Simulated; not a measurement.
The calculation's input:

```
crystal:
  lattice:
    - [0.0, 3.068604316, 3.068604316]
    - [3.068604316, 0.0, 3.068604316]
    - [3.068604316, 3.068604316, 0.0]
  atoms:
    - { symbol: Ga, position: [0.0, 0.0, 0.0] }
    - { symbol: Sb, position: [0.75, 0.75, 0.75] }
basis:
  ecutwfc: 420
kpoints:
  mp_grid: { grid: [12, 12, 12] }
hamiltonian:
  xc: pbe
scf:
  occupations: { method: gaussian, width: 0.1 }
output:
  forces: true
  stress: true
  eigenvalues: true
  write_density: true
  write_potential: true
  elf: true
  volumetric_format: npy
relax:
  adjacent_minimum: "off"
  f_tol: 0.005
  max_steps: 80
  cell: { stress_tol: 0.05 }
```

Command:

```sh
dft run input.yaml --threads 2 --pin off --max-ram 5120MiB --backend cpu --events-out ev --progress --plain --runs-dir out
```

Below, planes, directions and counts refer to the conventional cell (a = 6.22 Å, b = 6.22 Å, c = 6.22 Å, α = 90.00°, β = 90.00°, γ = 90.00°).

The fields are those of the relaxed geometry.

Space group F-43m; a cell that goes back to a database of computed crystals (as listed there, or changed since), not necessarily the ambient phase.

Computed with DFT PBE, scalar-relativistic, plane waves, PAW.

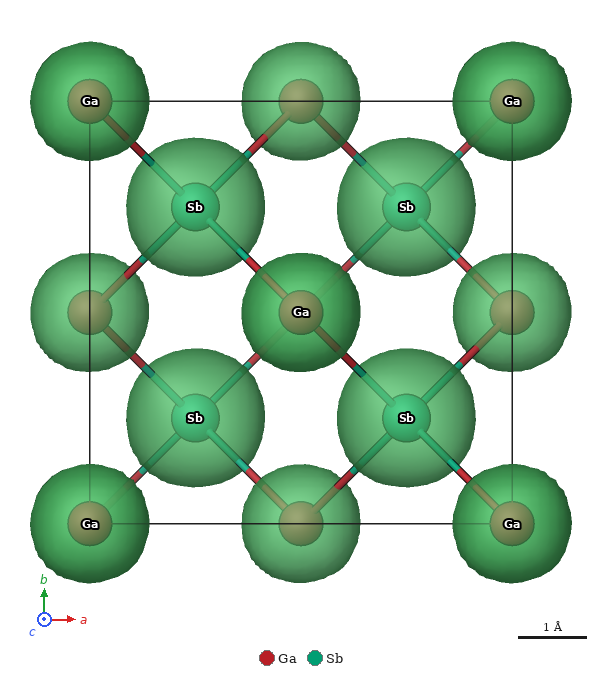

GaSb. Isosurface of the valence pseudo-density at 0.5 e/Å³ (green), seen along the c axis. Sticks mark near contacts.

Core electrons are frozen (PAW), and the valence fields are smoothed inside the atomic spheres.

Q: How is the density connected at this value?

A: At this value the density breaks into separate islands; it holds about 75 % of the electrons treated as valence (semicore included). It bridges none of the near contacts. It is pinched off along the shortest Ga–Sb (2.69 Å) contacts. On the grid the lowest density along these lines, outside the cores, is 0.38 e/Å³ (Ga–Sb, 2.69 Å).

Q: Does the calculation make it a metal, or give it a gap?

A: It is metallic or semimetallic at this level of theory: no gap opens.
